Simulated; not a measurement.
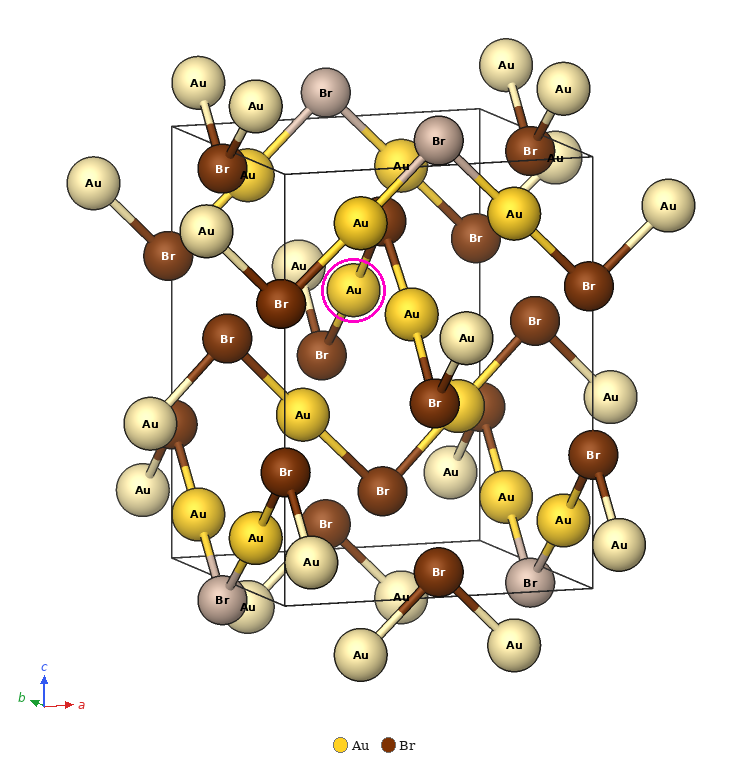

View slightly off an axis, drawn as a ball-and-stick model. The frame is the unit cell; atoms at its boundary are shown with their periodic copies. The first bonded neighbours in the surrounding cells are also shown, in fainter colours.

The composition is AuBr.

> Which atoms are bonded to Br?

Two Au in a bent arrangement.

> What is the environment of the ringed atom?

It is a gold atom, bonded to two Br in a linear arrangement.

> Describe the connectivity.

The bonds build AuBr chains.

The initial geometry was a structure as deposited in the Crystallography Open Database. The cell is a frame of a molecular-dynamics run on it. A calculation with the program used it as input.

At this level of theory the cell isn't at rest (force components up to 0.7 eV/Å), so its distances can differ from those at equilibrium, the more so the softer the solid.
